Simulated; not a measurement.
Run report: Mg16H2CO16F2, single-point calculation (part 1 of 2)

System: Mg16H2CO16F2 (slab, 37 atoms in the cell).
Method: DFT PBE, scalar-relativistic, plane waves, PAW, no spin polarisation.

The structure derives from an entry of the Crystallography Open Database. It belongs to a series of runs on one base structure; here: the whole at its places in the relaxed adsorbed structure. Figures and captions count atoms from 1; the log counts them from 0 in places.

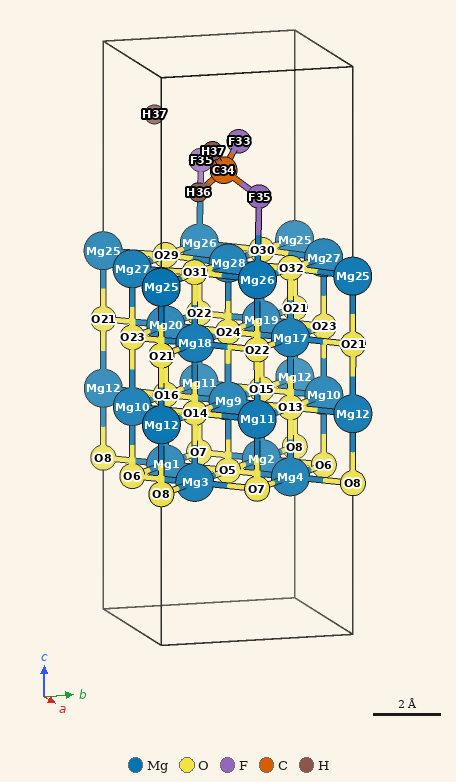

**Figure 1.** The structure (ball-and-stick view of the cell of the calculation, with the vacuum cut short, seen slightly off an axis; atoms are numbered from 1 in the order of the input). An atom can appear more than once, as a periodic image.

Input
```yaml
crystal:
  lattice:
    - [6.0158464379, 0.0, 0.0]
    - [0.0, 6.0158464379, 0.0]
    - [0.0, 0.0, 26.1924687162]
  atoms:
    - { symbol: Mg, position: [0.25, 0.25, 0.3054313087] }
    - { symbol: Mg, position: [0.25, 0.75, 0.3054313087] }
    - { symbol: Mg, position: [0.75, 0.25, 0.3054313087] }
    - { symbol: Mg, position: [0.75, 0.75, 0.3054313087] }
    - { symbol: O, position: [0.5, 0.5, 0.3054313087] }
    - { symbol: O, position: [0.5, 0.0, 0.3054313087] }
    - { symbol: O, position: [0.0, 0.5, 0.3054313087] }
    - { symbol: O, position: [0.0, 0.0, 0.3054313087] }
    - { symbol: Mg, position: [0.5, 0.5, 0.3866349146] }
    - { symbol: Mg, position: [0.5, 0.0, 0.3866349146] }
    - { symbol: Mg, position: [0.0, 0.5, 0.3866349146] }
    - { symbol: Mg, position: [0.0, 0.0, 0.3866349146] }
    - { symbol: O, position: [0.75, 0.75, 0.3866349146] }
    - { symbol: O, position: [0.75, 0.25, 0.3866349146] }
    - { symbol: O, position: [0.25, 0.75, 0.3866349146] }
    - { symbol: O, position: [0.25, 0.25, 0.3866349146] }
    - { symbol: Mg, position: [0.7502921807, 0.7495010949, 0.4680283349] }
    - { symbol: Mg, position: [0.7503919551, 0.2505650441, 0.4680371323] }
    - { symbol: Mg, position: [0.2496086925, 0.7495178969, 0.4679433896] }
    - { symbol: Mg, position: [0.2495610405, 0.2504914532, 0.4680412224] }
    - { symbol: O, position: [-0.0003251129, 0.0003612657, 0.4676268323] }
    - { symbol: O, position: [-0.0002773483, 0.4996940662, 0.4680111816] }
    - { symbol: O, position: [0.5002440504, 0.0004171347, 0.4675697611] }
    - { symbol: O, position: [0.5002097848, 0.4996141974, 0.4676964215] }
    - { symbol: Mg, position: [0.0006619294, -0.001040283, 0.5474751489] }
    - { symbol: Mg, position: [0.0010169915, 0.5014327066, 0.5499276739] }
    - { symbol: Mg, position: [0.4992858066, -0.0007604845, 0.5476265808] }
    - { symbol: Mg, position: [0.4990637442, 0.5008886622, 0.5477882305] }
    - { symbol: O, position: [0.2504774182, 0.2491173382, 0.5498393712] }
    - { symbol: O, position: [0.2505100392, 0.7507209623, 0.5495094003] }
    - { symbol: O, position: [0.7494746942, 0.2493680226, 0.5510827448] }
    - { symbol: O, position: [0.7491274316, 0.7508045341, 0.5495990499] }
    - { symbol: F, position: [-0.2866073976, 0.4912788352, 0.6995157507] }
    - { symbol: C, position: [-0.1330271897, 0.3655224648, 0.6739339441] }
    - { symbol: F, position: [0.0044224829, 0.5088165795, 0.6470199997] }
    - { symbol: H, position: [-0.2181161514, 0.2595087601, 0.6458090377] }
    - { symbol: H, position: [-0.0299379141, 0.2762927665, 0.7018861967] }
basis:
  ecutwfc: 420
kpoints:
  mp_grid: { grid: [3, 3, 1] }
hamiltonian:
  xc: pbe
scf:
  occupations: { method: gaussian, width: 0.05 }
output:
  forces: true
  eigenvalues: true
  write_density: true
  volumetric_format: npy
efield:
  axis: 3
  dipole_correction: true
  ramp_width: 0.04
```

Command:
```bash
dft run input.yaml --threads 4 --pin off --max-ram 10240MiB --backend cpu --events-out ev --progress --plain --runs-dir out
```

Log
```
Engine: dft, x86_64-unknown-linux-gnu
Pseudopotentials: kind: paw
Pseudopotential: Mg, paw, valence charge 10, recommended cutoff 420 eV (normal), Mg.paw
Pseudopotential: O, paw, valence charge 6, recommended cutoff 420 eV (normal), O.paw
Pseudopotential: F, paw, valence charge 7, recommended cutoff 420 eV (normal), F.paw
Pseudopotential: C, paw, valence charge 4, recommended cutoff 420 eV (normal), C.paw
Pseudopotential: H, paw, valence charge 1, recommended cutoff 420 eV (normal), H.paw
Functional definition: PBE
  parameter kappa = 0.804
  parameter beta = 0.06672455060314922
  exchange = pbe_x(kappa = kappa, mu = beta*pi^2/3)
  correlation = pbe_c(beta = beta)
Crystal: 37 atoms, lattice volume = 947.916 Å³
Basis set: ecut = 420 eV, 18499 PW (Γ), exchange–correlation on 90×90×360 points (8 copies of the dense FFT grid, shifted against one another)
Bands: 175, of which v1, the nominal top of the filled ones, is band 138 counted from 1 (137 counted from 0)
Symmetry: 1 space group operations
Space group: P1 (ITA 1), of the structure as read, at distance tolerance 9.8e-5 Å
k-points: 5 of 9 (time reversal used)
Non-local potential: Mg, projectors of the file, l = 0: 3, l = 1: 2, l = 2: 1
Non-local potential: O, projectors of the file, l = 0: 2, l = 1: 2, l = 2: 1
Non-local potential: F, projectors of the file, l = 0: 2, l = 1: 2, l = 2: 1
Non-local potential: C, projectors of the file, l = 0: 2, l = 1: 2, l = 2: 1
Non-local potential: H, projectors of the file, l = 0: 2, l = 1: 1
PAW form: soft (Blöchl's): semilocal exchange-correlation on the pseudo side does not see the compensation charge
PAW one-centre angular grid: Mg, 110 points (default); XC on 64 Gauss nodes
PAW one-centre angular grid: O, 110 points (default); XC on 64 Gauss nodes
PAW one-centre angular grid: F, 110 points (default); XC on 64 Gauss nodes
PAW one-centre angular grid: C, 110 points (default); XC on 64 Gauss nodes
PAW one-centre angular grid: H, 110 points (default); XC on 64 Gauss nodes
Initial density: superposition of atomic densities (neutral atoms: chi_scale 0, normalization atom), corrected by the library's trained network
Initial wavefunctions: pseudopotential atomic-orbital guess
Functional: x = pbe(κ = 0.804, μ = 0.2195149727645171), c = pbe(β = 0.06672455060314922)
SCF iter   1: F=—  HF=-41801.063757 eV  |F-HF|=—  |Δ(HF+E_count)|=         —  Δρ=1.90e-3  dr2=8.31e-2  ethr=1.77e-3  p=-0.229 e·Å  D=-4.37e-2 V/Å  ΔV_dip=1.14 eV  dr2_dipole=1.15e-2  V_vac-E_F(+/−)=4.48/3.34 eV  ⟨swp⟩=7.2  Hψ=3692  notcnv=0  defer=104
efield: sawtooth ramp at fractional position 0.9837 (placed from the atoms, in the widest stretch of the axis that holds none; the zero of the levels goes with the place), width 0.0400; the density the first Hamiltonian is built on has a dipole p = -0.229 e·Å; the dipole correction subtracts the counter field D = -4.37e-2 V/Å, which shifts the + side's vacuum level by +1.14 eV against the − side's; the planar-averaged density in the ramp window peaks in size at 4.2e-5 e/Å³
preconditioner: auto → Resta (q_TF=auto, 2.221 Å⁻¹)  ε∞=2.2  [insulator: Δε(μ)=3.301 eV  Ē_g=13.239 eV  σ=0.050 eV  W_gap=1.00  n_scr=166 (ndim 8)  ℏωp=14.5 eV  f_vac=0.593  D(μ)=0.00/eV (n_scr^D=0)  ε∞_Penn≈2.2  vacuum switching on, ρ_ref=1.3e-2 e/Å³]
SCF iter   2: F=—  HF=-41801.043591 eV  |F-HF|=—  |Δ(HF+E_count)|=   2.02e-2  Δρ=1.13e-3  dr2=1.65e-2  ethr=3.01e-5  p=-0.120 e·Å  D=-2.28e-2 V/Å  ΔV_dip=0.60 eV  dr2_dipole=1.42e-3  V_vac-E_F(+/−)=3.87/3.28 eV  ⟨swp⟩=2.2  Hψ=1423  notcnv=0  defer=153
SCF iter   3: F=—  HF=-41801.040300 eV  |F-HF|=—  |Δ(HF+E_count)|=   3.29e-3  Δρ=7.03e-4  dr2=4.36e-3  ethr=5.99e-6  p=-0.058 e·Å  D=-1.11e-2 V/Å  ΔV_dip=0.29 eV  dr2_dipole=2.18e-5  V_vac-E_F(+/−)=3.51/3.22 eV  ⟨swp⟩=3.0  Hψ=1407  notcnv=0  defer=153
SCF iter   4: F=—  HF=-41801.039554 eV  |F-HF|=—  |Δ(HF+E_count)|=   7.45e-4  Δρ=1.94e-4  dr2=2.97e-4  ethr=1.58e-6  p=-0.043 e·Å  D=-8.21e-3 V/Å  ΔV_dip=0.22 eV  dr2_dipole=3.13e-9  V_vac-E_F(+/−)=3.40/3.19 eV  ⟨swp⟩=3.0  Hψ=1417  notcnv=0  defer=153
SCF iter   5: F=—  HF=-41801.039594 eV  |F-HF|=—  |Δ(HF+E_count)|=   4.03e-5  Δρ=1.13e-4  dr2=9.85e-5  ethr=1.08e-7  p=-0.041 e·Å  D=-7.81e-3 V/Å  ΔV_dip=0.20 eV  dr2_dipole=9.44e-9  V_vac-E_F(+/−)=3.38/3.18 eV  ⟨swp⟩=2.0  Hψ=1108  notcnv=0  defer=153
SCF iter   6: F=—  HF=-41801.039672 eV  |F-HF|=—  |Δ(HF+E_count)|=   7.76e-5  Δρ=2.83e-5  dr2=5.26e-6  ethr=3.57e-8  p=-0.041 e·Å  D=-7.77e-3 V/Å  ΔV_dip=0.20 eV  dr2_dipole=1.91e-8  V_vac-E_F(+/−)=3.38/3.18 eV  ⟨swp⟩=2.0  Hψ=1427  notcnv=0  defer=153
SCF iter   7: F=—  HF=-41801.039677 eV  |F-HF|=—  |Δ(HF+E_count)|=   4.72e-6  Δρ=9.82e-6  dr2=6.23e-7  ethr=1.91e-9  p=-0.041 e·Å  D=-7.74e-3 V/Å  ΔV_dip=0.20 eV  dr2_dipole=1.80e-10  V_vac-E_F(+/−)=3.38/3.18 eV  ⟨swp⟩=2.6  Hψ=1153  notcnv=0  defer=153
SCF iter   8: F=—  HF=-41801.039678 eV  |F-HF|=—  |Δ(HF+E_count)|=   6.88e-7  Δρ=4.53e-6  dr2=1.43e-7  ethr=3.62e-11  p=-0.041 e·Å  D=-7.75e-3 V/Å  ΔV_dip=0.20 eV  dr2_dipole=3.79e-10  V_vac-E_F(+/−)=3.38/3.18 eV  ⟨swp⟩=27.8  Hψ=5931  notcnv=0
SCF iter   9: F=-41801.039678 eV  HF=-41801.039678 eV  |F-HF|=8.24e-9  |Δ(HF+E_count)|=   4.59e-8  Δρ=1.06e-6  dr2=8.43e-9  ethr=3.62e-11  p=-0.041 e·Å  D=-7.76e-3 V/Å  ΔV_dip=0.20 eV  dr2_dipole=6.47e-12  V_vac-E_F(+/−)=3.38/3.18 eV  ⟨swp⟩=8.4  Hψ=3128  notcnv=0
SCF 1 converged in 9 iterations: F = -41801.039678 eV  dr2 = 8.43e-9
  greatest PAW one-centre occupation: 1.000 electrons in one spin orbital (limit 2), on the Mg atom at site 9 (counted from 0), in its partial waves of l = 0
SCF converged after 9 iterations
Free energy (F): -41801.039678 eV
Harris-Foulkes:  -41801.039678 eV  (|F-HF|=8.24e-9)
Internal energy: -41801.039678 eV  (E = F + TS)
E sigma→0 (E₀):  -41801.039678 eV
Fermi energy:    1.162009 eV
Dipole field:    D = -0.007757 V/Å  (p = -0.040635 e·Å, saw-weighted, corrected)
Work function:   Φ+ = 3.3827 eV   Φ− = 3.1795 eV
Levels:          The Fermi level and band energies are counted from a zero that moves with the ramp; work functions are not
--- Per-component energies (eV) ---
  E_band       = -7114.609772
  E_kinetic    = 4586.428426
  E_local      = -359331.329938  (includes V_loc(G=0)·N_el)
  E_nonlocal   = 2460.581437
  E_hartree    = 174373.371596
  E_xc         = -1895.568849
  E_vxc        = -2425.958311  (∫ρ·V_xc dr)
  E_paw        = -7703.689759  (= ΣΔE_a)
  E_vpaw       = -1147.821751  (= ΣTr[D̂ρ^β])
  E_aug_tail   = 0.040672  (compensation charges beyond the density's cutoff)
  E_efield     = 0.000158  (sawtooth field / dipole correction)
  E_vefield    = -3.285824  (∫n·V_field dr)
  E_ewald      = 145709.126580
  E_smearing   = -0.000000  (= −TS)
  E_closure    = -0.000000  (closes the sum)
  Σ components = -41801.039678   (vs F -41801.039678, Δ=0.00e0)
--- Forces (eV/Å), atoms counted from 1 ---
  atom   1  Mg    -0.00039348     0.00047502     0.43926326
  atom   2  Mg    -0.00034393    -0.00046326     0.43402664
  atom   3  Mg     0.00037139     0.00050808     0.44119745
  atom   4  Mg     0.00031803    -0.00049228     0.43812398
  atom   5  O     -0.00123411     0.00160959    -0.43708872
  atom   6  O     -0.00118414    -0.00158640    -0.43691037
  atom   7  O      0.00119458     0.00168759    -0.43779000
  atom   8  O      0.00114774    -0.00166946    -0.43695663
  atom   9  Mg     0.00646041    -0.01025645    -0.02478496
  atom  10  Mg     0.00714692     0.01054882    -0.00508114
  atom  11  Mg    -0.00712578    -0.00900909    -0.01103953
  atom  12  Mg    -0.00785596     0.00940817    -0.02413689
  atom  13  O      0.00550102    -0.00925809     0.01569536
  atom  14  O      0.00690751     0.00982327     0.00821328
  atom  15  O     -0.00639311    -0.00849450     0.02668752
  atom  16  O     -0.00769787     0.00895272     0.01256014
  atom  17  Mg     0.00017955    -0.00037584    -0.00058645
  atom  18  Mg     0.00029603     0.00030624     0.00112033
  atom  19  Mg    -0.00019297    -0.00033676    -0.00080239
  atom  20  Mg    -0.00044336     0.00029541     0.00035580
  atom  21  O     -0.00004931    -0.00034595     0.00035582
  atom  22  O      0.00007263     0.00044565    -0.00072681
  atom  23  O      0.00017922    -0.00003897     0.00013152
  atom  24  O      0.00003206     0.00017325     0.00010224
  atom  25  Mg     0.00060773    -0.00131560    -0.00162478
  atom  26  Mg     0.00037330     0.00060765     0.00174951
  atom  27  Mg    -0.00028215    -0.00005644    -0.00054723
  atom  28  Mg    -0.00061645     0.00042581    -0.00081640
  atom  29  O      0.00009838    -0.00013736    -0.00032213
  atom  30  O      0.00012951     0.00038200    -0.00033875
  atom  31  O     -0.00015796     0.00010381    -0.00054163
  atom  32  O      0.00060669     0.00020953     0.00053841
  atom  33  F      0.01672750    -0.01272807    -0.00945554
  atom  34  C     -0.00846497    -0.01360985     0.01237386
  atom  35  F     -0.00187660     0.00135122    -0.00140623
  atom  36  H      0.00987727     0.01145337     0.01312875
  atom  37  H     -0.01390900     0.01142009    -0.01494461
  max |Σ_I F_I| component: 2.77e-4 eV/Å
--- Band table (eV; the first three rows and the last of 5) ---
```

The PBE single point behind this (37 atoms in its input) took 19 s on 4 threads of Intel Xeon 6975P-C (Granite Rapids), with a peak memory of 3.2 GiB. The host was shared with other jobs. The program was a development build.
